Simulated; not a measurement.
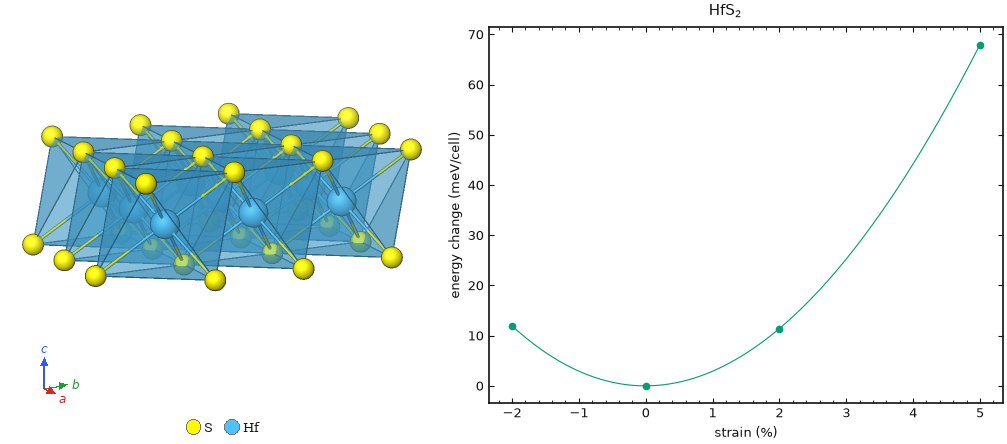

The picture above shows the energy change against strain for HfS₂ (a slab or sheet, periodic in two directions). The slab (repeated in the plane, vacuum cut away) is drawn beside the plot.

Structure:
```yaml
crystal:
  lattice:
    - [3.61790, 0.00000, 0.00000]
    - [-1.80890, 3.13320, 0.00000]
    - [0.00000, 0.00000, 31.82560]
  atoms:
    - { symbol: S, position: [0.66667, 0.33333, 0.45426] }
    - { symbol: Hf, position: [0.00000, 0.00000, 0.50000] }
    - { symbol: S, position: [0.33333, 0.66667, 0.54574] }
```

Calculation: a free-standing sheet under strain in its plane, atoms relaxed at each strain, energy counts from the given unstrained cell, the sheet is isolated along c, plane waves with PAW datasets, Γ-centred k mesh. Level: PBE with D3(BJ), no spin polarisation.

- wave cutoff: 420 eV
- k mesh: 12×12×1
- occupations: Gaussian
- smearing width: 0.02 eV
- boundary: isolated
- strain kind: along y

### Does the undistorted structure sit at the bottom of the curve?

Yes: the energy rises on both sides of the starting structure, which is therefore a minimum along this path.

The computed values:

| strain (%) | energy change (meV/cell) |
| --- | --- |
| −2 | 11.95 |
| 0 | 0.00 |
| 2 | 11.42 |
| 5 | 67.98 |

Wall times with 3 atoms in the input: PBE+D3(BJ) cell relaxation, 2.6 min; PBE+D3(BJ) relaxation (3 runs), 3.5 to 4.8 min each. They ran on one thread of Intel Xeon at 2.5 GHz (Skylake/Cascade Lake). The times give a sense of scale, and aren't a controlled comparison. The hosts were shared, so the times are rough. The program was a development build.
